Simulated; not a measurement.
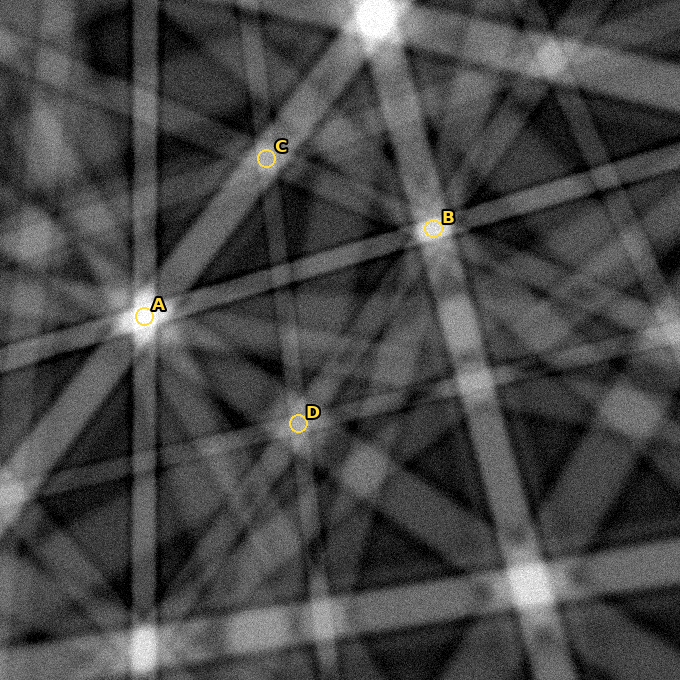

Simulated Kikuchi (electron backscatter) pattern at 10 kV: kinematic bands of width 2θ(Bragg) in gnomonic projection, seen from the camera side; the frame spans ±31° from its centre. Crystal: HgI2, space group P4_2/nmc (No. 137), a = 4.45 Å, c = 12.99 Å. Structure: coordinates from a relaxation with DFT, PAW plane waves, r2scan.

Pole A is [221] and pole B is [201].

### Index the poles C and D.

C is [311], 19.2° from A and 17.5° from B. D is [111], 18.2° from A and 23.6° from B.

### Which band joins A and B, and how wide is it?

It comes from the planes common to both zones. The strongest order is 1 0 -2 with d = 3.671 Å, so the band is 2θ = 1.9° wide (λ = 0.1220 Å).

Run time: the run behind this (6 atoms in its input) needed 2.9 min (wall time) on 2 threads of Arm Neoverse V2. The host was shared, and the program was a development build.
